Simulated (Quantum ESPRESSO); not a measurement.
# CdTe (P6_3mc) in Quantum ESPRESSO: equation of state, part 2 of 2

Quantum ESPRESSO 7.5. Earlier steps stand in the parts before.

### 3 Single point, PBE, 33.92 Å³/atom

The input, pw.in:

```
&CONTROL
  calculation = 'scf'
  prefix = 'pwscf'
  outdir = './tmp'
  pseudo_dir = './pseudo'
  tprnfor = .true.
  tstress = .true.
  disk_io = 'nowf'
/
&SYSTEM
  ibrav = 0
  nat = 4
  ntyp = 2
  ecutwfc = 60
  ecutrho = 480
  nbnd = 26
  occupations = 'smearing'
  smearing = 'fd'
  degauss = 0.00367493
/
&ELECTRONS
  conv_thr = 8d-10
  electron_maxstep = 120
  mixing_beta = 0.5
/
ATOMIC_SPECIES
Te   127.6000 Te_pbe_v1.uspp.F.UPF
Cd   112.4140 Cd.pbe-dn-rrkjus_psl.0.3.1.UPF
CELL_PARAMETERS angstrom
   4.5706477597    0.0000000000    0.0000000000
  -2.2853238799    3.9582970716    0.0000000000
   0.0000000000    0.0000000000    7.4996840146
ATOMIC_POSITIONS crystal
Te     0.6666666667    0.3333333333    0.8746354400
Te     0.3333333333    0.6666666667    0.3746354400
Cd     0.6666666667    0.3333333333    0.5003645600
Cd     0.3333333333    0.6666666667    0.0003645600
K_POINTS automatic
7 7 4 0 0 0
```

Potentials or basis: SSSP 1.3 efficiency PBE.

On the command line:

```
OMP_NUM_THREADS=1 pw.x -in pw.in > pw.out
```

pw.out:

```text
This program is part of the open-source Quantum ESPRESSO suite
     for quantum simulation of materials; please cite
         "P. Giannozzi et al., J. Phys.:Condens. Matter 21 395502 (2009);
         "P. Giannozzi et al., J. Phys.:Condens. Matter 29 465901 (2017);
         "P. Giannozzi et al., J. Chem. Phys. 152 154105 (2020);
     in publications or presentations arising from this work. More details at

     file Cd.pbe-dn-rrkjus_psl.0.3.1.UPF: wavefunction(s)  4D renormalized
     Message from routine setup:
     using ibrav=0 with symmetry is DISCOURAGED, use correct ibrav instead

     G-vector sticks info
     --------------------
     sticks:   dense  smooth     PW     G-vecs:    dense   smooth      PW
     Sum        2479    1237    349               162549    57429    8617

     Using Slab Decomposition

     bravais-lattice index     =            0
     lattice parameter (alat)  =       8.6373  a.u.
     unit-cell volume          =     915.6420 (a.u.)^3
     number of atoms/cell      =            4
     number of atomic types    =            2
     number of electrons       =        36.00
     number of Kohn-Sham states=           26
     kinetic-energy cutoff     =      60.0000  Ry
     charge density cutoff     =     480.0000  Ry
     scf convergence threshold =      8.0E-10
     mixing beta               =       0.5000
     number of iterations used =            8  plain     mixing
     Exchange-correlation= PBE
                           (   1   4   3   4   0   0   0)

     celldm(1)=   8.637272  celldm(2)=   0.000000  celldm(3)=   0.000000
     celldm(4)=   0.000000  celldm(5)=   0.000000  celldm(6)=   0.000000

     crystal axes: (cart. coord. in units of alat)
               a(1) = (   1.000000   0.000000   0.000000 )
               a(2) = (  -0.500000   0.866025   0.000000 )
               a(3) = (   0.000000   0.000000   1.640836 )

     reciprocal axes: (cart. coord. in units 2 pi/alat)
               b(1) = (  1.000000  0.577350 -0.000000 )
               b(2) = (  0.000000  1.154701  0.000000 )
               b(3) = (  0.000000 -0.000000  0.609445 )

     PseudoPot. # 1 for Te read from file:
     Te_pbe_v1.uspp.F.UPF
     Pseudo is Ultrasoft + core correction, Zval =  6.0
     Generated by new atomic code, or converted to UPF format
     Using radial grid of  891 points,  5 beta functions with:
                l(1) =   0
                l(2) =   0
                l(3) =   1
                l(4) =   1
                l(5) =   2
     Q(r) pseudized with  6 coefficients,  rinner =    1.800   1.800   1.800
                                                       1.800   1.800

     PseudoPot. # 2 for Cd read from file:
     Cd.pbe-dn-rrkjus_psl.0.3.1.UPF
     Pseudo is Ultrasoft + core correction, Zval = 12.0
     Generated using "atomic" code by A. Dal Corso  v.5.0.99 svn rev. 10869
     Using radial grid of 1239 points,  6 beta functions with:
                l(1) =   0
                l(2) =   0
                l(3) =   1
                l(4) =   1
                l(5) =   2
                l(6) =   2
     Q(r) pseudized with 0 coefficients

     atomic species   valence    mass     pseudopotential
     Te                6.00   127.60000     Te( 1.00)
     Cd               12.00   112.41400     Cd( 1.00)

     12 Sym. Ops. (no inversion) found ( 6 have fractional translation)

   Cartesian axes

     site n.     atom                  positions (alat units)
         1        Te     tau(   1) = (   0.5000000   0.2886751   1.4351334  )
         2        Te     tau(   2) = (  -0.0000000   0.5773503   0.6147154  )
         3        Cd     tau(   3) = (   0.5000000   0.2886751   0.8210163  )
         4        Cd     tau(   4) = (  -0.0000000   0.5773503   0.0005982  )

     number of k points=    24  Fermi-Dirac smearing, width (Ry)=  0.0037
                       cart. coord. in units 2pi/alat
        k(    1) = (   0.0000000   0.0000000   0.0000000), wk =   0.0102041
        k(    2) = (   0.0000000   0.0000000   0.1523613), wk =   0.0204082
        k(    3) = (   0.0000000   0.0000000  -0.3047227), wk =   0.0102041
        k(    4) = (   0.0000000   0.1649572   0.0000000), wk =   0.0612245
        k(    5) = (   0.0000000   0.1649572   0.1523613), wk =   0.1224490
        k(    6) = (   0.0000000   0.1649572  -0.3047227), wk =   0.0612245
[... 16 lines left out ...]
        k(   23) = (   0.2857143   0.4948717   0.1523613), wk =   0.1224490
        k(   24) = (   0.2857143   0.4948717  -0.3047227), wk =   0.0612245

     Dense  grid:   162549 G-vectors     FFT dimensions: (  64,  64, 100)

     Smooth grid:    57429 G-vectors     FFT dimensions: (  45,  45,  72)

     Initial potential from superposition of free atoms

     starting charge      35.9898, renormalised to      36.0000
     Starting wfcs are   26 randomized atomic wfcs

     Self-consistent Calculation

     iteration #  1     ecut=    60.00 Ry     beta= 0.50
     Davidson diagonalization with overlap
     ethr =  1.00E-02,  avg # of iterations =  4.8

     Threshold (ethr) on eigenvalues was too large:
     Diagonalizing with lowered threshold

     Davidson diagonalization with overlap
     ethr =  2.61E-04,  avg # of iterations =  3.4

     total energy              =    -297.59536973 Ry
     estimated scf accuracy    <       0.09600856 Ry

     iteration #  2     ecut=    60.00 Ry     beta= 0.50
     Davidson diagonalization with overlap
     ethr =  2.67E-04,  avg # of iterations =  2.0

     total energy              =    -297.61789538 Ry
     estimated scf accuracy    <       0.01131121 Ry

     iteration #  3     ecut=    60.00 Ry     beta= 0.50
     Davidson diagonalization with overlap
     ethr =  3.14E-05,  avg # of iterations =  5.9

     total energy              =    -297.61966767 Ry
     estimated scf accuracy    <       0.00131603 Ry

     iteration #  4     ecut=    60.00 Ry     beta= 0.50
     Davidson diagonalization with overlap
     ethr =  3.66E-06,  avg # of iterations =  4.6

     total energy              =    -297.61991365 Ry
     estimated scf accuracy    <       0.00019613 Ry

     iteration #  5     ecut=    60.00 Ry     beta= 0.50
     Davidson diagonalization with overlap
     ethr =  5.45E-07,  avg # of iterations =  2.2
[... 15 lines left out ...]
     total energy              =    -297.61997665 Ry
     estimated scf accuracy    <       0.00000006 Ry

     iteration #  8     ecut=    60.00 Ry     beta= 0.50
     Davidson diagonalization with overlap
     ethr =  1.73E-10,  avg # of iterations =  5.4

     total energy              =    -297.61997681 Ry
     estimated scf accuracy    <       0.00000005 Ry

     iteration #  9     ecut=    60.00 Ry     beta= 0.50
     Davidson diagonalization with overlap
     ethr =  1.37E-10,  avg # of iterations =  3.0

     total energy              =    -297.61997685 Ry
     estimated scf accuracy    <       0.00000002 Ry

     iteration # 10     ecut=    60.00 Ry     beta= 0.50
     Davidson diagonalization with overlap
     ethr =  6.08E-11,  avg # of iterations =  2.0

     End of self-consistent calculation

          k = 0.0000 0.0000 0.0000 (  7235 PWs)   bands (ev):

    -6.1645  -5.7536  -3.1530  -3.1457  -3.1457  -3.0983  -3.0983  -2.9054
    -2.9054  -2.8674  -2.8674  -2.5371   0.5838   4.2583   4.2583   4.9909
     5.0669   5.0669   5.8812   6.6951   9.5574   9.5574   9.7641  10.7571
    10.7571  12.7336

          k = 0.0000 0.0000 0.1524 (  7217 PWs)   bands (ev):

    -6.1033  -5.8115  -3.1400  -3.1400  -3.1118  -3.1065  -3.1065  -2.8988
    -2.8988  -2.8719  -2.8719  -2.7068   1.0918   3.7803   4.3632   4.3632
     4.9322   4.9322   6.8208   6.8376   9.5774   9.6712   9.6712  10.4865
    10.4865  11.8431

          k = 0.0000 0.0000-0.3047 (  7210 PWs)   bands (ev):

    -5.9558  -5.9558  -3.1245  -3.1245  -3.1245  -3.1245  -2.9653  -2.9653
    -2.8843  -2.8843  -2.8843  -2.8843   2.2931   2.2931   4.6332   4.6332
     4.6332   4.6332   7.0970   7.0970  10.0111  10.0111  10.0111  10.0111
    10.3371  10.3371

          k = 0.0000 0.1650 0.0000 (  7223 PWs)   bands (ev):

    -6.0955  -5.7230  -3.1389  -3.1311  -3.1002  -3.0784  -3.0772  -2.9126
    -2.9050  -2.8783  -2.8641  -2.4954   0.6833   3.3739   3.8611   4.0022
     4.8242   4.9070   6.8812   7.4772   9.2345   9.8425   9.9931  10.6550
    11.2910  11.7424

          k = 0.0000 0.1650 0.1524 (  7210 PWs)   bands (ev):
[... 118 lines left out ...]
          k = 0.2857 0.4949 0.0000 (  7191 PWs)   bands (ev):

    -5.7073  -5.6368  -3.1002  -3.0454  -3.0106  -2.9944  -2.9169  -2.9130
    -2.8961  -2.8701  -2.5003  -2.3286   0.8890   1.2444   2.1508   2.7617
     3.3977   3.4182   8.4646   8.9285   9.2306  10.7568  11.0755  11.4345
    11.7784  12.4669

          k = 0.2857 0.4949 0.1524 (  7172 PWs)   bands (ev):

    -5.6924  -5.6424  -3.0825  -3.0502  -3.0251  -3.0058  -2.9148  -2.9135
    -2.8919  -2.8796  -2.4762  -2.3545   0.7868   1.0377   2.2942   3.1388
     3.2168   3.7332   8.2874   8.6842   9.0645  10.4292  10.5130  11.3516
    12.0957  12.2922

          k = 0.2857 0.4949-0.3047 (  7184 PWs)   bands (ev):

    -5.6627  -5.6627  -3.0489  -3.0489  -3.0391  -3.0391  -2.9139  -2.9139
    -2.8883  -2.8883  -2.4164  -2.4164   0.7870   0.7870   2.6860   2.6860
     3.8422   3.8422   7.9525   7.9525  10.0393  10.0393  10.5845  10.5845
    11.8522  11.8522

     the Fermi energy is     5.4998 ev

!    total energy              =    -297.61997686 Ry
     estimated scf accuracy    <          3.8E-10 Ry
     smearing contrib. (-TS)   =      -0.00000035 Ry
     internal energy E=F+TS    =    -297.61997651 Ry

     The total energy is F=E-TS. E is the sum of the following terms:
     one-electron contribution =    -112.50600725 Ry
     hartree contribution      =      83.23411617 Ry
     xc contribution           =    -114.73984602 Ry
     ewald contribution        =    -153.60823940 Ry

     convergence has been achieved in  10 iterations

     Forces acting on atoms (cartesian axes, Ry/au):

     atom    1 type  1   force =    -0.00000000   -0.00000000   -0.00028106
     atom    2 type  1   force =     0.00000000    0.00000000   -0.00028106
     atom    3 type  2   force =     0.00000000   -0.00000000    0.00028106
     atom    4 type  2   force =     0.00000000   -0.00000000    0.00028106

     Total force =     0.000562     Total SCF correction =     0.000003

     Computing stress (Cartesian axis) and pressure

          total   stress  (Ry/bohr**3)                   (kbar)     P=       28.66
   0.00019444   0.00000000   0.00000000           28.60        0.00        0.00
   0.00000000   0.00019444   0.00000000            0.00       28.60        0.00
   0.00000000   0.00000000   0.00019564            0.00        0.00       28.78

=------------------------------------------------------------------------------=
   JOB DONE.
=------------------------------------------------------------------------------=
```

It took 2.1 min on 1 thread of Arm Neoverse V1, shared host; peak memory 0.67 GiB.

What came out:

| Quantity | Value |
| --- | --- |
| Free energy | -4049.3261 eV |
| Pressure | 2.9 GPa |
| Largest force | 0.007 eV/Å |
| Band gap on the k mesh | 0.81 eV, direct |

Caveat: spin-orbit coupling is left out, which moves the levels of the heavy elements.

### 4 Single point, PBE, 34.63 Å³/atom

pw.in: that of step 3 with these lines changed.

```diff
@@ -29,5 +29,5 @@
 CELL_PARAMETERS angstrom
-   4.5706477597    0.0000000000    0.0000000000
-  -2.2853238799    3.9582970716    0.0000000000
-   0.0000000000    0.0000000000    7.4996840146
+   4.6021704645    0.0000000000    0.0000000000
+  -2.3010852323    3.9855965348    0.0000000000
+   0.0000000000    0.0000000000    7.5514076078
 ATOMIC_POSITIONS crystal
```

On the command line:

```
OMP_NUM_THREADS=1 pw.x -in pw.in > pw.out
```

Run time: 2.2 min. Hardware: 1 thread of Arm Neoverse V1, shared host; peak memory 0.69 GiB.

It converged, with:

```yaml
Free_energy: -4049.3686 eV
Pressure: 1.9 GPa
Largest_force: 0.004 eV/Å
Band_gap_on_the_k_mesh: 0.75 eV, direct
```

Caveat: spin-orbit coupling is left out, which moves the levels of the heavy elements.

### 5 Single point, PBE, 35.33 Å³/atom

pw.in: that of step 4 with these lines changed.

```diff
@@ -29,5 +29,5 @@
 CELL_PARAMETERS angstrom
-   4.6021704645    0.0000000000    0.0000000000
-  -2.3010852323    3.9855965348    0.0000000000
-   0.0000000000    0.0000000000    7.5514076078
+   4.6332671542    0.0000000000    0.0000000000
+  -2.3166335771    4.0125270580    0.0000000000
+   0.0000000000    0.0000000000    7.6024321800
 ATOMIC_POSITIONS crystal
```

On the command line:

```
OMP_NUM_THREADS=1 pw.x -in pw.in > pw.out
```

Wall time 2.3 min (1 thread of Arm Neoverse V1, shared host); peak memory 0.67 GiB.

Results (log left out):

```
Free energy            : -4049.3950 eV
Pressure               : 1.0 GPa
Band gap on the k mesh : 0.69 eV, direct
```

Caveat: spin-orbit coupling is left out, which moves the levels of the heavy elements.

### 6 Single point, PBE, 36.04 Å³/atom

pw.in: that of step 5 with these lines changed.

```diff
@@ -29,5 +29,5 @@
 CELL_PARAMETERS angstrom
-   4.6332671542    0.0000000000    0.0000000000
-  -2.3166335771    4.0125270580    0.0000000000
-   0.0000000000    0.0000000000    7.6024321800
+   4.6639519369    0.0000000000    0.0000000000
+  -2.3319759684    4.0391008593    0.0000000000
+   0.0000000000    0.0000000000    7.6527808803
 ATOMIC_POSITIONS crystal
```

Potentials or basis: SSSP 1.3 efficiency PBE.

On the command line:

```
OMP_NUM_THREADS=1 pw.x -in pw.in > pw.out
```

Wall time 2.3 min (1 thread of Arm Neoverse V1, shared host); peak memory 0.68 GiB.

The run converged. Its results:

- Free energy: -4049.4072 eV
- Pressure: 0.3 GPa
- Band gap on the k mesh: 0.63 eV, direct

Caveat: spin-orbit coupling is left out, which moves the levels of the heavy elements.

### 7 Single point, PBE, 36.75 Å³/atom

pw.in: that of step 6 with these lines changed.

```diff
@@ -29,5 +29,5 @@
 CELL_PARAMETERS angstrom
-   4.6639519369    0.0000000000    0.0000000000
-  -2.3319759684    4.0391008593    0.0000000000
-   0.0000000000    0.0000000000    7.6527808803
+   4.6942381877    0.0000000000    0.0000000000
+  -2.3471190938    4.0653295219    0.0000000000
+   0.0000000000    0.0000000000    7.7024756551
 ATOMIC_POSITIONS crystal
```

On the command line:

```
OMP_NUM_THREADS=1 pw.x -in pw.in > pw.out
```

Wall time 2.1 min (1 thread of Arm Neoverse V1, shared host); peak memory 0.7 GiB.

It converged, with:

```
Free energy            : -4049.4066 eV
Pressure               : -0.4 GPa
Largest force          : 0.004 eV/Å
Band gap on the k mesh : 0.57 eV, direct
```

Caveat: spin-orbit coupling is left out, which moves the levels of the heavy elements.

### 8 Single point, PBE, 37.45 Å³/atom

pw.in: that of step 7 with these lines changed.

```diff
@@ -29,5 +29,5 @@
 CELL_PARAMETERS angstrom
-   4.6942381877    0.0000000000    0.0000000000
-  -2.3471190938    4.0653295219    0.0000000000
-   0.0000000000    0.0000000000    7.7024756551
+   4.7241386001    0.0000000000    0.0000000000
+  -2.3620693001    4.0912240387    0.0000000000
+   0.0000000000    0.0000000000    7.7515373323
 ATOMIC_POSITIONS crystal
```

On the command line:

```
OMP_NUM_THREADS=1 pw.x -in pw.in > pw.out
```

Wall time 2.4 min (1 thread of Arm Neoverse V1, shared host); peak memory 0.71 GiB.

The run converged. Its results:

| Item | Value |
| --- | --- |
| Free energy | -4049.3946 eV |
| Pressure | -1.0 GPa |
| Largest force | 0.007 eV/Å |
| Band gap on the k mesh | 0.51 eV, direct |

Caveat: spin-orbit coupling is left out, which moves the levels of the heavy elements.

### 9 Equation of state, PBE

Potentials or basis: SSSP 1.3 efficiency PBE.

This step only gathers the single runs of the series.

Results:

| Quantity | Value |
| --- | --- |
| Equilibrium volume | 36.36 Å³/atom |
| Bulk modulus at fixed shape and positions | 35 GPa |
| Pressure derivative of the bulk modulus | 4.8 |

Energy against volume, from the lowest point:
| volume (Å³/atom) | energy (meV/atom) |
| --- | --- |
| 33.214 | 35.40 |
| 33.921 | 20.29 |
| 34.628 | 9.66 |
| 35.334 | 3.04 |
| 36.041 | 0.00 |
| 36.748 | 0.15 |
| 37.454 | 3.15 |

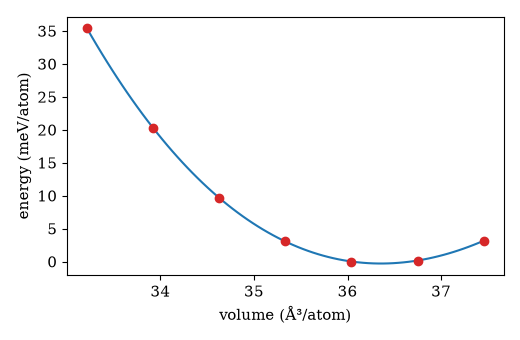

E(V) and its fit.

Caveat: the cell was scaled at fixed shape and fractional positions, which overstates the stiffness of a crystal with free parameters, most of all of layers and chains.
